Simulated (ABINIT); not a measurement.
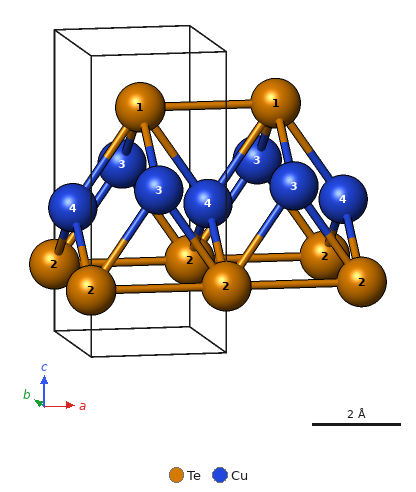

Fig. 1: The structure as given in the input (ball-and-stick view of the cell of the calculation, repeated 2 × 1 × 1, seen slightly off an axis; atoms are numbered from 1 in the order of the input). An atom can appear more than once, as a periodic image.

# CuTe: optical-spectrum calculation (part 1 of 2)

CuTe (Pmmn, 4 atoms in the cell), computed with Kohn-Sham DFT of a periodic cell, PBEsol, PseudoDojo NC SR PBEsol v0.4.1 standard, no spin polarisation (ABINIT 10.8.3).

The structure derives from an entry of the Crystallography Open Database.

What the program printed
```
.Version 10.8.3 of ABINIT
 DATASET    1 : space group Pm m n (# 59); Bravais oP (primitive ortho.)
================================================================================
 Values of the parameters that define the memory need for DATASET  1.
     intxc =       0    ionmov =       0      iscf =       7    lmnmax =       6
     lnmax =       6     mgfft =      80  mpssoang =       3    mqgrid =    3835
     natom =       4  nloc_mem =       1    nspden =       1   nspinor =       1
    nsppol =       1      nsym =       8    n1xccc =    2501    ntypat =       2
    occopt =       3   xclevel =       2
       mpw =        7902          nfft =      138240          nkpt =          32
================================================================================
================================================================================

 DATASET    2 : space group Pm m n (# 59); Bravais oP (primitive ortho.)
================================================================================
 Values of the parameters that define the memory need for DATASET  2.
     intxc =       0    ionmov =       0      iscf =      -3    lmnmax =       6
     lnmax =       6     mgfft =      80  mpssoang =       3    mqgrid =    3835
     natom =       4  nloc_mem =       1    nspden =       1   nspinor =       1
    nsppol =       1      nsym =       8    n1xccc =    2501    ntypat =       2
    occopt =       3   xclevel =       2
       mpw =        7902          nfft =      138240          nkpt =          32
================================================================================
================================================================================

 DATASET    3 : space group Pm m n (# 59); Bravais oP (primitive ortho.)
================================================================================
 Values of the parameters that define the memory need for DATASET  3.
     intxc =       0    ionmov =       0      iscf =       7    lmnmax =       6
     lnmax =       6     mgfft =      80  mpssoang =       3    mqgrid =    3835
     natom =       4  nloc_mem =       1    nspden =       1   nspinor =       1
    nsppol =       1      nsym =       8    n1xccc =    2501    ntypat =       2
    occopt =       3   xclevel =       2
       mpw =        7902          nfft =      138240          nkpt =          32
================================================================================
================================================================================

--------------------------------------------------------------------------------
------------- Echo of variables that govern the present computation ------------
--------------------------------------------------------------------------------
 -outvars: echo values of preprocessed input variables --------
            acell      5.9620859272E+00  7.7327593072E+00  1.3144934932E+01 Bohr
              amu      1.27600000E+02  6.35460000E+01
          chkprim           0
      chksymtnons           0
             ecut      4.20000000E+01 Hartree
           getden1          0
           getden2          1
           getden3          0
           getwfk1          0
           getwfk2          0
           getwfk3          2
             iscf1          7
             iscf2         -3
             iscf3          7
              ixc     -116133
           jdtset        1    2    3
         kptrlatt        8    0    0      0    8    0      0    0    4
          kptrlen      4.76966874E+01
            natom           4
            nband1         42
            nband2         45
            nband3         41
           nbdbuf1          0
           nbdbuf2          4
           nbdbuf3          0
           ndtset           3
            ngfft          36      48      80
             nkpt          32
            nstep1         80
            nstep2        120
            nstep3         80
             nsym           8
           ntypat           2
           occopt           3
        optdriver1          0
        optdriver2          0
        optdriver3          8
           prtden1          1
           prtden2          0
           prtden3          1
        prtebands           0
           prteig           0
           prtevk1          0
           prtevk2          0
           prtevk3          1
            prtwf1          0
            prtwf2          1
            prtwf3          1
           shiftk      5.00000000E-01  5.00000000E-01  5.00000000E-01
          spgroup          59
           tolsym      1.00000000E-06
           tolvrs1     1.00000000E-12
           tolvrs2     0.00000000E+00
           tolvrs3     0.00000000E+00
           tolwfr1     0.00000000E+00
           tolwfr2     1.00000000E-12
           tolwfr3     0.00000000E+00
           tsmear      1.83747000E-03 Hartree
            typat      1  1  2  2
         wfk_task1          0
         wfk_task2          0
         wfk_task3          7
           xangst      1.5775000000E+00  2.0460000000E+00  5.4166372000E+00
                       0.0000000000E+00  0.0000000000E+00  1.5393628000E+00
                       1.5775000000E+00  0.0000000000E+00  3.8070188000E+00
                       0.0000000000E+00  2.0460000000E+00  3.1489812000E+00
            xcart      2.9810429636E+00  3.8663796536E+00  1.0235960831E+01
                       0.0000000000E+00  0.0000000000E+00  2.9089741004E+00
                       2.9810429636E+00  0.0000000000E+00  7.1942228882E+00
                       0.0000000000E+00  3.8663796536E+00  5.9507120436E+00
             xred      5.0000000000E-01  5.0000000000E-01  7.7870000000E-01
                       0.0000000000E+00  0.0000000000E+00  2.2130000000E-01
                       5.0000000000E-01  0.0000000000E+00  5.4730000000E-01
                       0.0000000000E+00  5.0000000000E-01  4.5270000000E-01
            znucl       52.00000   29.00000

================================================================================

 chkinp: Checking input parameters for consistency, jdtset=   1.

 chkinp: Checking input parameters for consistency, jdtset=   2.

 chkinp: Checking input parameters for consistency, jdtset=   3.

================================================================================
== DATASET  1 ==================================================================

--- !DatasetInfo
iteration_state: {dtset: 1, }
dimensions: {natom: 4, nkpt: 32, mband: 42, nsppol: 1, nspinor: 1, nspden: 1, mpw: 7902, }
cutoff_energies: {ecut:  42.0, pawecutdg:  -1.0, }
electrons: {nelect:   7.00000000E+01, charge:   0.00000000E+00, occopt:   3.00000000E+00, tsmear:   1.83747000E-03, }
meta: {optdriver: 0, ionmov: 0, optcell: 0, iscf: 7, paral_kgb: 0, }
...

 Real(R)+Recip(G) space primitive vectors, cartesian coordinates (Bohr,Bohr^-1):
 R(1)=  5.9620859  0.0000000  0.0000000  G(1)=  0.1677265  0.0000000  0.0000000
 R(2)=  0.0000000  7.7327593  0.0000000  G(2)=  0.0000000  0.1293199  0.0000000
 R(3)=  0.0000000  0.0000000 13.1449349  G(3)=  0.0000000  0.0000000  0.0760749
 Unit cell volume ucvol=  6.0602587E+02 bohr^3
 Angles (23,13,12)=  9.00000000E+01  9.00000000E+01  9.00000000E+01 degrees

 getcut: wavevector=  0.0000  0.0000  0.0000  ngfft=  36  48  80
         ecut(hartree)=     42.000   => boxcut(ratio)=   2.06973

--- Pseudopotential description ------------------------------------------------
- pspini: atom type   1  psp file is ./Te.upf
  52.00000  16.00000  180301                  znucl, zion, pspdat
12 -116133 2 -1 1294                          pspcod,pspxc,lmax,lloc,mmax
     nproj     2     2     2

- pspini: atom type   2  psp file is ./Cu.upf
  29.00000  19.00000  180301                  znucl, zion, pspdat
12 -116133 2 -1 1492                          pspcod,pspxc,lmax,lloc,mmax
     nproj     2     2     2

   8.18463638E+03                                ecore*ucvol(ha*bohr**3)
--------------------------------------------------------------------------------

================================================================================

--- !BeginCycle
iteration_state: {dtset: 1, }
solver: {iscf: 7, nstep: 80, nline: 4, wfoptalg: 0, }
tolerances: {tolvrs: 1.00E-12, }
...

     iter   Etot(hartree)      deltaE(h)  residm     vres2
 ETOT  1  -573.18428588894    -5.732E+02 2.333E-01 1.312E+05
 ETOT  2  -571.13253447095     2.052E+00 1.863E-01 2.357E+05
 ETOT  3  -584.96771239333    -1.384E+01 8.987E-02 4.510E+04
 ETOT  4  -586.89569574042    -1.928E+00 3.383E-02 2.024E+04
 ETOT  5  -587.37716741360    -4.815E-01 5.490E-02 1.283E+04
 ETOT  6  -587.70023310286    -3.231E-01 6.821E-03 8.161E+03
 ETOT  7  -587.98990923659    -2.897E-01 8.507E-03 3.937E+03
 ETOT  8  -588.27496282754    -2.851E-01 7.609E-03 8.342E+00
 ETOT  9  -588.27234375597     2.619E-03 3.108E-03 2.658E+01
 ETOT 10  -588.26105739592     1.129E-02 1.272E-03 1.363E+02
 ETOT 11  -588.27645690642    -1.540E-02 1.041E-03 5.060E+00
 ETOT 12  -588.27652332380    -6.642E-05 6.238E-04 7.876E-01
 ETOT 13  -588.27653301450    -9.691E-06 4.752E-04 7.712E-01
 ETOT 14  -588.27652548408     7.530E-06 2.433E-04 7.143E-01
 ETOT 15  -588.27654031594    -1.483E-05 1.800E-04 3.964E-01
 ETOT 16  -588.27661729518    -7.698E-05 1.121E-04 7.889E-02
 ETOT 17  -588.27663711699    -1.982E-05 7.557E-05 7.953E-05
 ETOT 18  -588.27663714008    -2.309E-08 5.123E-05 7.602E-06
 ETOT 19  -588.27663714186    -1.779E-09 3.214E-05 7.814E-07
 ETOT 20  -588.27663714195    -8.595E-11 1.974E-05 3.668E-08
 ETOT 21  -588.27663714197    -2.444E-11 1.543E-05 3.312E-10
 ETOT 22  -588.27663714202    -4.286E-11 1.163E-05 3.344E-12
 ETOT 23  -588.27663714198     3.604E-11 7.863E-06 2.286E-12
 ETOT 24  -588.27663714197     1.080E-11 7.617E-06 1.750E-13

 At SCF step   24       vres2   =  1.75E-13 < tolvrs=  1.00E-12 =>converged.

 Cartesian components of stress tensor (hartree/bohr^3)
  sigma(1 1)=  4.03300866E-05  sigma(3 2)=  0.00000000E+00
  sigma(2 2)=  1.51511358E-04  sigma(3 1)=  0.00000000E+00
  sigma(3 3)=  1.14251603E-04  sigma(2 1)=  0.00000000E+00

--- !ResultsGS
iteration_state: {dtset: 1, }
comment   : Summary of ground state results
lattice_vectors:
- [  5.9620859,   0.0000000,   0.0000000, ]
- [  0.0000000,   7.7327593,   0.0000000, ]
- [  0.0000000,   0.0000000,  13.1449349, ]
lattice_lengths: [   5.96209,    7.73276,   13.14493, ]
lattice_angles: [ 90.000,  90.000,  90.000, ] # degrees, (23, 13, 12)
lattice_volume:   6.0602587E+02
convergence: {deltae:  1.080E-11, res2:  1.750E-13, residm:  7.617E-06, diffor: null, }
etotal    :  -5.88276637E+02
entropy   :   0.00000000E+00
fermie    :   2.22390080E-01
cartesian_stress_tensor: # hartree/bohr^3
- [  4.03300866E-05,   0.00000000E+00,   0.00000000E+00, ]
- [  0.00000000E+00,   1.51511358E-04,   0.00000000E+00, ]
- [  0.00000000E+00,   0.00000000E+00,   1.14251603E-04, ]
pressure_GPa:  -3.0019E+00
xred      :
- [  5.0000E-01,   5.0000E-01,   7.7870E-01, Te]
- [  0.0000E+00,   0.0000E+00,   2.2130E-01, Te]
- [  5.0000E-01,   0.0000E+00,   5.4730E-01, Cu]
- [  0.0000E+00,   5.0000E-01,   4.5270E-01, Cu]
cartesian_forces: # hartree/bohr
- [  7.93877426E-31,  -1.53023172E-31,  -6.84353386E-03, ]
- [  7.93877426E-31,   5.10077240E-32,   6.84353386E-03, ]
- [ -1.32312904E-30,   5.10077240E-32,  -2.93537746E-03, ]
- [ -2.64625809E-31,   5.10077240E-32,   2.93537746E-03, ]
force_length_stats: {min:   2.93537746E-03, max:   6.84353386E-03, mean:   4.88945566E-03, }
...

 Integrated electronic density in atomic spheres:
 ------------------------------------------------
 Atom  Sphere_radius  Integrated_density
    1        2.00000         11.92199550
    2        2.00000         11.92199550
    3        2.00000         17.32445144
    4        2.00000         17.32445144
================================================================================

 ----iterations are completed or convergence reached----

 Mean square residual over all n,k,spin=   20.568E-09; max=  76.167E-07
 reduced coordinates (array xred) for    4 atoms
       0.500000000000      0.500000000000      0.778700000000
       0.000000000000      0.000000000000      0.221300000000
       0.500000000000      0.000000000000      0.547300000000
       0.000000000000      0.500000000000      0.452700000000
 rms dE/dt=  3.9961E-02; max dE/dt=  8.9958E-02; dE/dt below (all hartree)
    1       0.000000000000      0.000000000000      0.089957807323
    2       0.000000000000      0.000000000000     -0.089957807323
    3       0.000000000000      0.000000000000      0.038585345734
    4       0.000000000000      0.000000000000     -0.038585345734

 cartesian coordinates (angstrom) at end:
    1      1.57750000000000     2.04600000000000     5.41663720000000
    2      0.00000000000000     0.00000000000000     1.53936280000000
    3      1.57750000000000     0.00000000000000     3.80701880000000
    4      0.00000000000000     2.04600000000000     3.14898120000000

 cartesian forces (hartree/bohr) at end:
    1      0.00000000000000    -0.00000000000000    -0.00684353386225
    2      0.00000000000000     0.00000000000000     0.00684353386225
    3     -0.00000000000000     0.00000000000000    -0.00293537746168
    4     -0.00000000000000     0.00000000000000     0.00293537746168
 frms,max,avg= 3.0400218E-03 6.8435339E-03   0.000E+00  0.000E+00  0.000E+00 h/b
```
